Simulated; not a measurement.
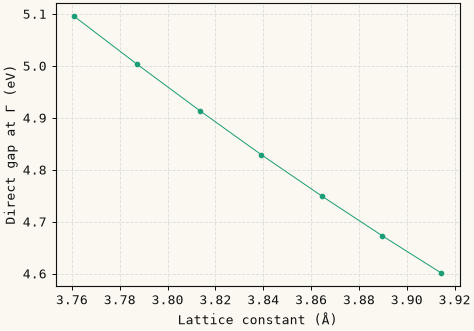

Direct gap at Γ.

System: CsCl-type KCl, space group Pm-3m, 2 atoms in the cell. The cell is scaled uniformly. Computed with an electronic-structure code: PBEsol, built-in PAW, no spin polarisation, no spin-orbit coupling, 7×7×7 k mesh, 420 eV cutoff, Fermi-Dirac smearing of 0.05 eV.

How does this gap move from a = 3.761 Å to a = 3.914 Å?

Answer. Γ falls by 0.50 eV.

What is the deformation potential dE/d ln V?

Answer. A straight line against ln V has a slope of −4.1 eV at Γ.

The values:
| cell | Γ (eV) |
| --- | --- |
| a = 3.761 Å | 5.10 |
| a = 3.787 Å | 5.00 |
| a = 3.813 Å | 4.91 |
| a = 3.839 Å | 4.83 |
| a = 3.865 Å | 4.75 |
| a = 3.890 Å | 4.67 |
| a = 3.914 Å | 4.60 |

The smallest gap over all k points computed is 4.90, 4.81, 4.73, 4.64, 4.57, 4.49 and 4.42 eV in turn; it lies up to 0.19 eV under the lowest value plotted. The PAW data sets were made with another functional. LDA, GGA and most meta-GGA functionals understate gaps. The usual form of KCl is rocksalt. A mesh with an odd division misses points of the zone boundary, where a smaller gap can lie.

Time and hardware: 7 timed runs behind this (PBEsol single point; inputs of 2 atoms) needed 1.4 to 1.7 s of wall time each (median 1.4 s), on one thread of Intel Xeon at 2.3 GHz. The hosts were shared, and the program was a development build.
